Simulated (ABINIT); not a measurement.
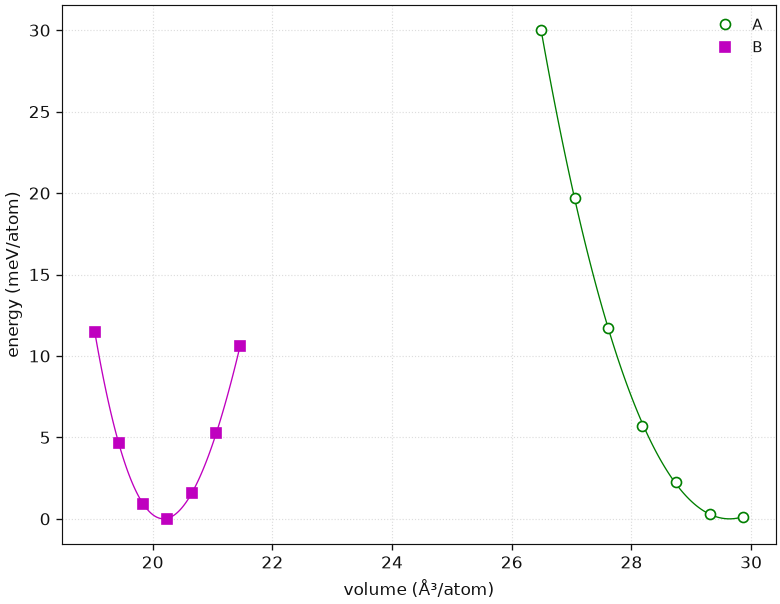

The figure compares two calculations of the energy against volume, each curve from its own zero. The first is for TlCl, space group Pm-3m (No. 221).

The cell holds 2 atoms.

Calculation (ABINIT 10.8.3): plane-wave DFT, no spin polarisation; energies at scaled volumes of the given cell, shape and fractions fixed, counted from the fit's minimum, third-order Birch-Murnaghan fit. Level: PBE.

```
         setting                      value
          k mesh                      7×7×7
     occupations                Fermi–Dirac
  smearing width                    0.05 eV
      potentials           JTH PAW PBE v2.0
     wave cutoff                     517 eV
program settings  ecut fine grid 1034.03 eV
```

In the second, Tl is replaced by Ag on all its sites, which gives AgCl in the same structure. The second calculation uses wave cutoff 680.2847 eV and k mesh 8×8×8.

Q: Which of A and B is the second calculation, and what did the change do?

A: B. The equilibrium volume falls from 29.64 to 20.18 Å³/atom (−32 %) and the bulk modulus rises from 24.4 to 48.7 GPa (+100 %).

For TlCl, limits of the calculation: cutoff too low for stress; pressures at fixed basis lie under the slope of the energies; spin-orbit coupling left out, heavy elements; the cutoff is too low for a sound stress, which is left out.

For AgCl, limits of the calculation: pressures at fixed basis lie under the slope of the energies.

V0 and the bulk modulus come from third-order Birch–Murnaghan fits.

Time and hardware: of two timed runs behind this (PBE equation of state; inputs of 2 atoms), the shorter took 1.9 min of wall time and the longer 2.2 min, on one thread of Arm Neoverse V1 or Intel Xeon at 2.7 GHz. Launch command: `abinit run.abi > log 2>&1`. The hosts were shared, so the times are rough.
